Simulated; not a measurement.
# Energy of Ti along a shift of atoms along one path

System: Ti (Cc, 4 atoms in the cell).
Method: DFT PBEsol, scalar-relativistic, plane waves, PAW, PAW set soft_1, no spin polarisation.

The 5 runs differ only in the geometry, by a shift of atoms along one path in a fixed cell. The shift s is measured from run 3: Ti1 moves along the Cartesian direction (1.00, 0.00, 0.00), and Ti2 with it in fixed proportion. The structure derives from an entry of the Crystallography Open Database.

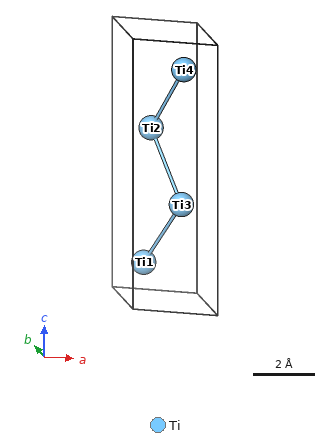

Figure 1. The structure of run 3 (ball-and-stick view of the cell of the calculation, seen slightly off an axis; atoms are numbered from 1 in the order of the input).

## Input of run 3
```yaml
crystal:
  lattice:
    - [2.9001878206, 0.0, 0.0]
    - [-1.4500939103, 2.5116363284, 0.0]
    - [0.0, 0.0, 9.1816218367]
  atoms:
    - { symbol: Ti, position: [0.2896809881, 0.6666666667, 0.125] }
    - { symbol: Ti, position: [0.3769856786, 0.6666666667, 0.625] }
    - { symbol: Ti, position: [0.6521158849, 0.3333333333, 0.375] }
    - { symbol: Ti, position: [0.6812174484, 0.3333333333, 0.875] }
basis:
  ecutwfc: 520.0
kpoints:
  mp_grid: { grid: [18, 18, 6] }
hamiltonian:
  xc: pbesol
  pseudopotentials: { kind: paw, paw: { folder: soft_1 } }
scf:
  occupations: { method: gaussian, width: 0.15 }
output:
  forces: true
  stress: true
  eigenvalues: true
```

Command:
```bash
dft run input.yaml --threads 4 --pin off --max-ram 8192MiB --backend cpu --events-out ev --progress --plain --runs-dir out
```

Lattice vectors (Å) and fractional positions of run 3:
```
   2.900188    0.000000    0.000000
  -1.450094    2.511636    0.000000
   0.000000    0.000000    9.181622
Ti  0.289681  0.666667  0.125000
Ti  0.376986  0.666667  0.625000
Ti  0.652116  0.333333  0.375000
Ti  0.681217  0.333333  0.875000
```

Run 2 differs from it as follows:
```diff
-    - { symbol: Ti, position: [0.2896809881, 0.6666666667, 0.125] }
-    - { symbol: Ti, position: [0.3769856786, 0.6666666667, 0.625] }
+    - { symbol: Ti, position: [0.2751302063, 0.6666666667, 0.125] }
+    - { symbol: Ti, position: [0.3915364603, 0.6666666667, 0.625] }
```

## Results, with one run withheld

| run | shift s of Ti1 (Å) | free energy per atom, from the lowest run given (meV) | pressure (GPa) | force along the path (eV/Å) |
| --- | --- | --- | --- | --- |
| 1 | −0.0844 | 15.12 | −0.20 | 0.606 |
| 2 | −0.0422 | ? | ? | ? |
| 3 | 0.0000 | 4.95 | −0.08 | 0.357 |
| 4 | 0.0422 | 1.83 | −0.03 | 0.234 |
| 5 | 0.0844 | 0.00 | 0.00 | 0.115 |

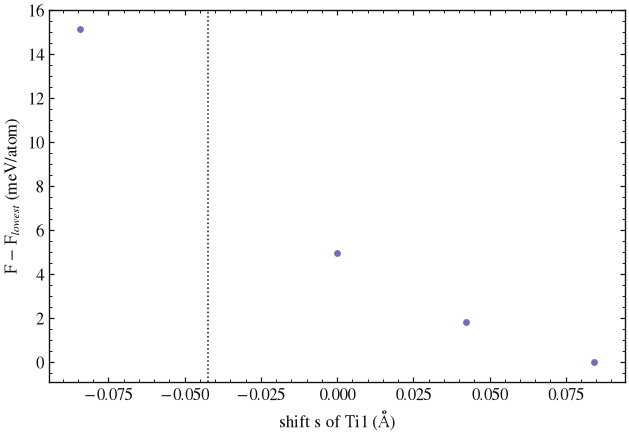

Figure 2. Free energy per atom of the runs given; the dotted line marks run 2.

Fit the runs given and predict run 2.

A quadratic polynomial in the coordinate, fitted to the 4 runs given, misses them by under 0.01 meV per atom. With x = s − 0.0106, it reads F = 4.0451 − 81.801 x + 366.02 x² (meV per atom). At run 2 it gives 9.38 meV per atom, and the run itself gives 9.37. The slope of the fit gives a force −dF/ds of 0.482 eV/Å along the path (summed over the atoms that move), and the printed forces give 0.483 eV/Å. The fit has no minimum inside this range.

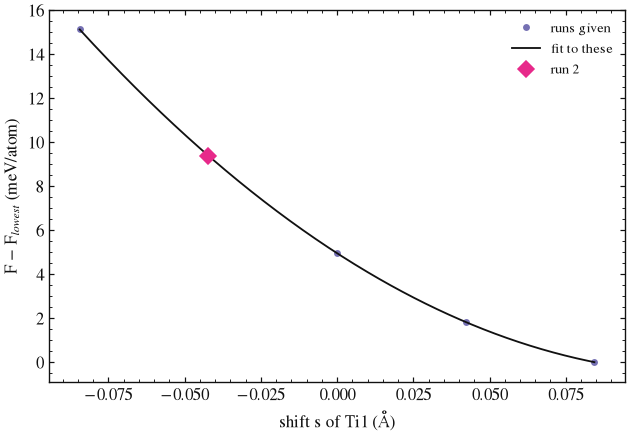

Figure 3. The fit and the withheld run.

## Output, shortened to warnings, some set-up lines, iterations and results (run 2)
```
Warning: [file] the record states the generating functional pbe (its physics header spells it `PBE`), which answers neither for hamiltonian.xc's functional nor for the pbesol family's — results may be inconsistent (PPs are generated against a specific XC)
Basis set: ecut = 520 eV, 1847 PW (Γ), exchange–correlation on 48×48×144 points (8 copies of the dense FFT grid, shifted against one another)
Symmetry: 2 space group operations
k-points: 524 of 1944 (time reversal used)
Initial density: superposition of atomic densities (chi_scale 0.1, normalization cell)
[...]
SCF iter   1: F=—  HF=-9896.498900 eV  |F-HF|=—  |Δ(HF+E_count)|=         —  Δρ=6.31e-2  dr2=2.72e0  ethr=3.10e-3  ⟨swp⟩=3.8  Hψ=50348  notcnv=0
SCF iter   2: F=—  HF=-9895.762508 eV  |F-HF|=—  |Δ(HF+E_count)|=   7.36e-1  Δρ=2.81e-2  dr2=5.75e-1  ethr=3.10e-3  ⟨swp⟩=2.7  Hψ=30052  notcnv=0  defer=16
SCF iter   3: F=—  HF=-9895.586366 eV  |F-HF|=—  |Δ(HF+E_count)|=   1.76e-1  Δρ=5.54e-3  dr2=1.46e-2  ethr=1.20e-3  ⟨swp⟩=2.1  Hψ=22231  notcnv=0  defer=16
SCF iter   4: F=—  HF=-9895.585753 eV  |F-HF|=—  |Δ(HF+E_count)|=   6.13e-4  Δρ=7.87e-4  dr2=3.05e-4  ethr=3.03e-5  ⟨swp⟩=2.1  Hψ=21844  notcnv=0  defer=10
SCF iter   5: F=—  HF=-9895.585720 eV  |F-HF|=—  |Δ(HF+E_count)|=   3.31e-5  Δρ=1.38e-4  dr2=1.28e-5  ethr=6.36e-7  ⟨swp⟩=2.2  Hψ=21446  notcnv=0  defer=9
SCF iter   6: F=—  HF=-9895.585732 eV  |F-HF|=—  |Δ(HF+E_count)|=   1.19e-5  Δρ=4.91e-5  dr2=1.40e-6  ethr=2.67e-8  ⟨swp⟩=2.8  Hψ=30710  notcnv=0  defer=9
SCF iter   7: F=-9895.585731 eV  HF=-9895.585731 eV  |F-HF|=2.96e-8  |Δ(HF+E_count)|=   3.24e-7  Δρ=9.42e-6  dr2=4.54e-8  ethr=2.08e-10  ⟨swp⟩=3.7  Hψ=54489  notcnv=0
SCF 1 converged in 7 iterations: F = -9895.585731 eV  dr2 = 4.54e-8
SCF converged after 7 iterations
Free energy (F): -9895.585731 eV
Harris-Foulkes:  -9895.585731 eV  (|F-HF|=2.96e-8)
Internal energy: -9895.538112 eV  (E = F + TS)
E sigma→0 (E₀):  -9895.561922 eV
Entropy (-TS):   -0.047620 eV (-11.905 meV/atom)
Fermi energy:    13.736092 eV
--- Per-component energies (eV) ---
  E_band       = -604.396571
  E_kinetic    = 1127.459145
  E_local      = -3412.691087  (includes V_loc(G=0)·N_el)
  E_nonlocal   = 247.971922
  E_hartree    = 1354.757785
  E_xc         = -461.699113
  E_vxc        = -580.873274  (∫ρ·V_xc dr)
  E_paw        = -4069.760862  (= ΣΔE_a)
  E_vpaw       = -695.785696  (= ΣTr[D̂ρ^β])
  E_aug_tail   = -0.000115  (compensation charges beyond the density's cutoff)
  E_ewald      = -4682.133325
  E_core_change = 0.557538  (= ΣΔE_core)
  E_smearing   = -0.047620  (= −TS)
  E_closure    = 0.000000  (closes the sum)
  Σ components = -9895.585731   (vs F -9895.585731, Δ=0.00e0)
--- Forces (eV/Å), atoms counted from 1 ---
  atom   1  Ti     0.24137352     0.01167703     0.02149906
  atom   2  Ti    -0.24137352     0.01167703     0.02149906
  atom   3  Ti     0.05882356    -0.01167734    -0.02149916
  atom   4  Ti    -0.05882356    -0.01167734    -0.02149916
  max |Σ_I F_I| component: 6.03e-7 eV/Å
--- Stress (GPa, compression-positive) ---
       -0.029729       0.000000       0.000000
        0.000000      -0.447794       0.096241
        0.000000       0.096241       0.068993
  P = ⅓ Tr σ = -0.1362 GPa (-1.362 kbar)
```

The program warns: the PAW datasets were made with another functional.

Cost: 5 timed runs behind this (PBEsol single point; inputs of 4 atoms) took 21 to 41 s of wall time each (median 40 s), on 4 threads of AMD EPYC 7R43 (Zen 3). The hosts were shared with other jobs. The program was a development build.
